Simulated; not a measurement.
A series of calculations on ZrIr

**1. Relaxation**

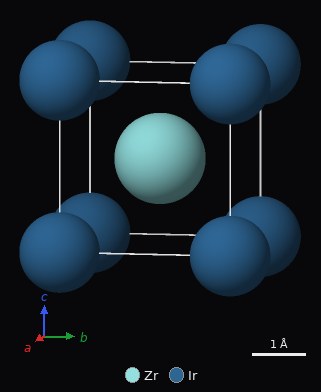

Starting structure of solid ZrIr (set up in P4/mmm). A spheres-only model of the cell of the calculation, seen slightly off an axis.

Case: uniaxial strain along a of -2.0 %; b, c and atoms relaxed.

Level of theory: DFT PBE, scalar-relativistic, plane waves, PAW.

Input file:
```yaml
crystal:
  lattice:
    - [3.2384128436, 0.0, 0.0]
    - [0.0, 3.3210254162, 0.0]
    - [0.0, 0.0, 3.3210254162]
  atoms:
    - { symbol: Zr, position: [0.5, 0.5, 0.5] }
    - { symbol: Ir, position: [0.0, 0.0, 0.0] }
basis:
  ecutwfc: 420
kpoints:
  mp_grid: { grid: [12, 12, 12] }
hamiltonian:
  xc: pbe
scf:
  occupations: { method: gaussian, width: 0.1 }
output:
  forces: true
  stress: true
  eigenvalues: true
relax:
  adjacent_minimum: "off"
  f_tol: 0.008
  max_steps: 40
  cell: { stress_tol: 0.015, fix: [a, angles] }
```

**Predict the outcome.**

The atoms keep their places relative to the cell (all moves are under 0.005 Å). The volume changes by +1.1 %, with a unchanged at 3.238 Å, b = c 3.321 → 3.339 Å (+0.5 %). Near-neighbour distances that change, for instance: Ir2–Ir2 3.321 → 3.339 Å, Zr1–Zr1 3.321 → 3.339 Å, Zr1–Ir2 2.852 → 2.863 Å. The space group stays P4/mmm (No. 123). The energy falls by 1.2 meV per atom in 2 accepted moves (4 points after the start). All forces vanish by symmetry, so only the cell relaxes. The pressure goes from 2.04 to −0.04 GPa. The line search rejected the trial step at point 1 of the run, counted from 0. The SCF was repeated once at an unchanged geometry on a basis and grid sized afresh for the cell, which shifted the energy by 0.1 meV per atom at most.

**2. Relaxation**

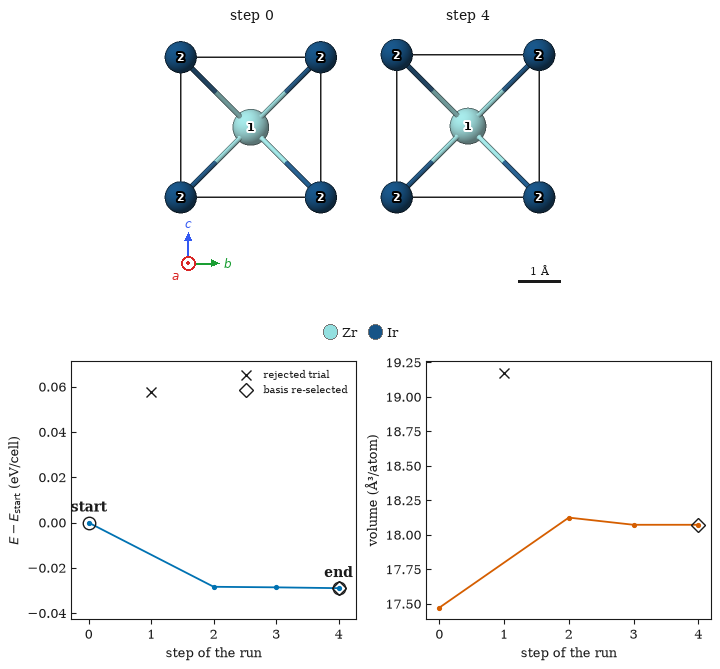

First and last geometry of a relaxation of a crystal of ZrIr (set up in P4/mmm), with the history of the run. Style: ball-and-stick. Shown: the cell of the calculation, along the a axis.

Case: uniaxial strain along a of -6.0 %; b, c and atoms relaxed.

These are results of an electronic-structure code, DFT PBE, scalar-relativistic, plane waves, PAW, not measurements.

The input:
```yaml
crystal:
  lattice:
    - [3.1062327276, 0.0, 0.0]
    - [0.0, 3.3540704452, 0.0]
    - [0.0, 0.0, 3.3540704452]
  atoms:
    - { symbol: Zr, position: [0.5, 0.5, 0.5] }
    - { symbol: Ir, position: [0.0, 0.0, 0.0] }
basis:
  ecutwfc: 420
kpoints:
  mp_grid: { grid: [12, 12, 12] }
hamiltonian:
  xc: pbe
scf:
  occupations: { method: gaussian, width: 0.1 }
output:
  forces: true
  stress: true
  eigenvalues: true
relax:
  adjacent_minimum: "off"
  f_tol: 0.008
  max_steps: 40
  cell: { stress_tol: 0.015, fix: [a, angles] }
```

Q: What do the curves and the structures tell?

A: It converged. The energy falls by 28.9 meV per cell of the calculation in 2 accepted moves (4 points after the start). All forces vanish by symmetry, so only the cell relaxes. The pressure goes from 6.39 to −0.53 GPa. The line search rejected the trial step at point 1 of the run, counted from 0. The SCF was repeated once at an unchanged geometry on a basis and grid sized afresh for the cell, which shifted the energy by 0.4 meV per cell of the calculation at most. No atom moves by more than 0.005 Å relative to the cell. The volume changes by +3.4 %, with a unchanged at 3.106 Å, b = c 3.354 → 3.411 Å (+1.7 %). Near-neighbour distances that change, for instance: Zr1–Zr1 3.354 → 3.411 Å, Zr1–Ir2 2.835 → 2.869 Å. The space group stays P4/mmm (No. 123). The run took of the order of 13 core-seconds on a shared host.

**3. A change**

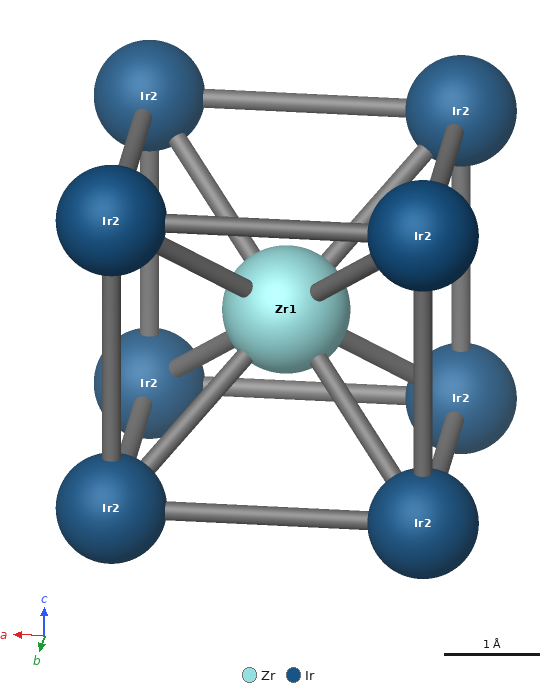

This is a crystal of ZrIr (set up in Pm-3m). A ball-and-stick model of the cell of the calculation, seen from a free direction.

The calculation used DFT PBE, scalar-relativistic, plane waves, PAW. Set-up: plane-wave cutoff 420 eV; k-point mesh 12 × 12 × 12; occupations gaussian; smearing width 0.1 eV; no spin polarisation.

Change: Uniaxial strain along a, +6.0 %, is applied. The b and c axes and the atoms are relaxed.

The input:
```yaml
crystal:
  lattice:
    - [3.5027730758, 0.0, 0.0]
    - [0.0, 3.2549353581, 0.0]
    - [0.0, 0.0, 3.2549353581]
  atoms:
    - { symbol: Zr, position: [0.5, 0.5, 0.5] }
    - { symbol: Ir, position: [0.0, 0.0, 0.0] }
basis:
  ecutwfc: 420
kpoints:
  mp_grid: { grid: [12, 12, 12] }
hamiltonian:
  xc: pbe
scf:
  occupations: { method: gaussian, width: 0.1 }
output:
  forces: true
  stress: true
  eigenvalues: true
relax:
  adjacent_minimum: "off"
  f_tol: 0.008
  max_steps: 40
  cell: { stress_tol: 0.015, fix: [a, angles] }
```

### What is the effect?

The energy falls by 3.8 meV per atom. The drawn cell changes as follows: a 3.305 → 3.503 Å (+6.0 %), b = c 3.305 → 3.206 Å (−3.0 %); the volume changes by −0.2 %. No atom moves by more than 0.005 Å relative to the cell. Near-neighbour distances before and after: Zr–Zr 3.305 → 3.206 to 3.503 Å, Ir–Ir 3.305 → 3.206 to 3.503 Å. The space group (tolerance 0.01 Å) goes from Pm-3m (No. 221) to P4/mmm (No. 123).

The changed structure in the same view:

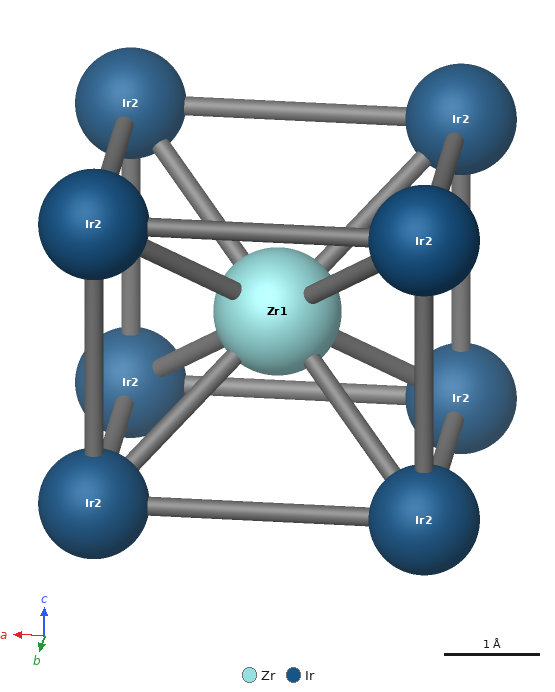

**4. Series**

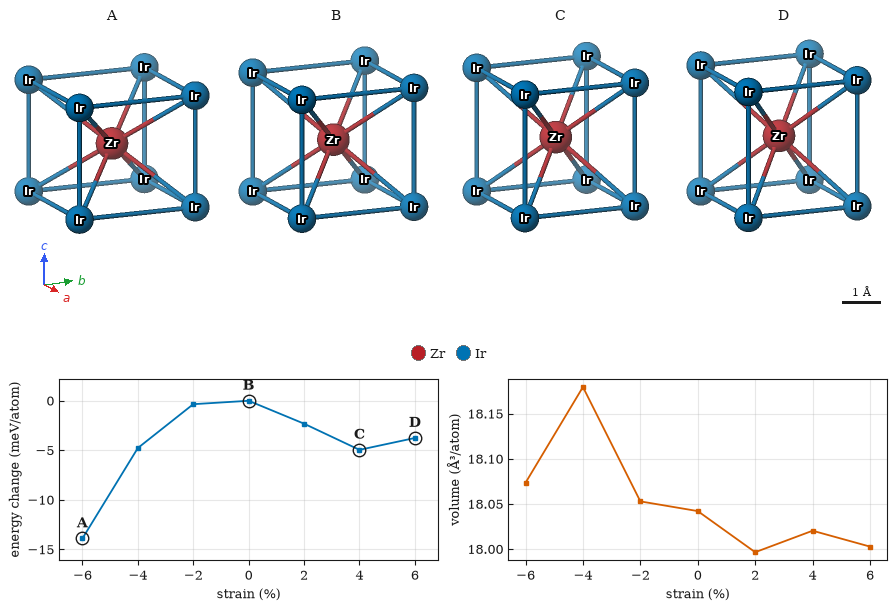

Members of a series of calculations on a crystal of ZrIr (set up in Pm-3m), marked on the first curve. The picture is a ball-and-stick view of the cell of the calculation, reduced to other axes, seen slightly off an axis. Lengths and directions refer to the drawn axes.

Level of theory: DFT PBE, scalar-relativistic, plane waves, PAW. Set-up: plane-wave cutoff 420 eV; k-point mesh 12 × 12 × 12; occupations gaussian; smearing width 0.1 eV; no spin polarisation.

Q: Describe the series.

A: Uniaxial strain along a; b, c and atoms relaxed. A (strain −6.0 %): energy change −13.9 meV/atom, volume 18.07 Å³ per atom. B (strain 0.0 %): energy change 0.0 meV/atom, volume 18.04 Å³ per atom. C (strain 4.0 %): energy change −4.9 meV/atom, volume 18.02 Å³ per atom. D (strain 6.0 %): energy change −3.8 meV/atom, volume 18.00 Å³ per atom. The rest compares A with D. The drawn cell changes as follows: a = b 3.411 → 3.206 Å (−6.0 %), c 3.106 → 3.503 Å (+12.8 %); the volume changes by −0.4 %. Among the bonded contacts that change: Zr–Zr 3.106 → 3.503 Å, Ir–Ir 3.106 → 3.503 Å, Zr–Zr 3.411 → 3.206 Å.
